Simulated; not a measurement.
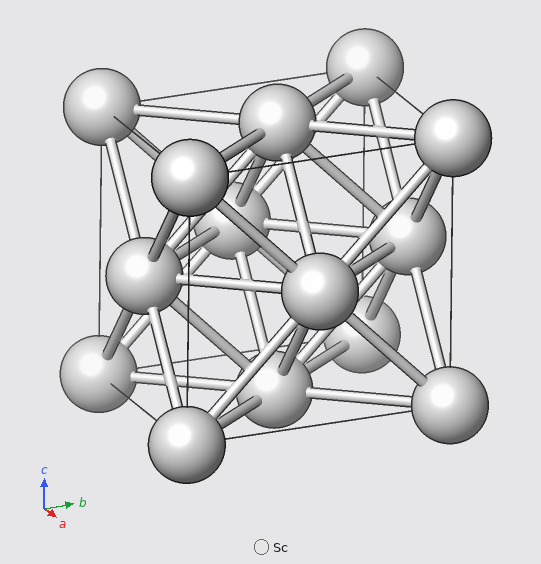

Shown here is a ball-and-stick view of the crystal, taken slightly off an axis. The lines enclose the drawn cell (a repeat of the simulation cell); boundary atoms appear with their images.

The lattice constants are a = 4.72 Å, b = 4.68 Å, c = 4.74 Å, α = 86.27°, β = 87.92°, γ = 89.20°.

> How many atoms are there in one cell?

4 (scandium), counting shared atoms by their share.

> How do the bonded atoms link up through the crystal?

The bonds build a three-dimensional framework.

> Which ideal structure underlies this cell?

Strictly the space group is P-1 (No. 2, within 0.01 Å). It is a distorted form of a face-centred cubic structure, space group Fm-3m (No. 225) within 0.45 Å: face-centred cubic (Cu type).

Starting structure: a structure listed in the Materials Project. Earlier steps of the study may have refined or changed the cell and positions. It was run through an electronic-structure code as a DFT input.

Run time: the BLYP single point behind this took 7.1 s of wall time on one thread (processor not recorded). Command: `dft run input.yaml --threads 1 --pin off --max-ram 1331MiB --backend cpu --events-out ev --progress --plain --runs-dir out`. The program was a development build.
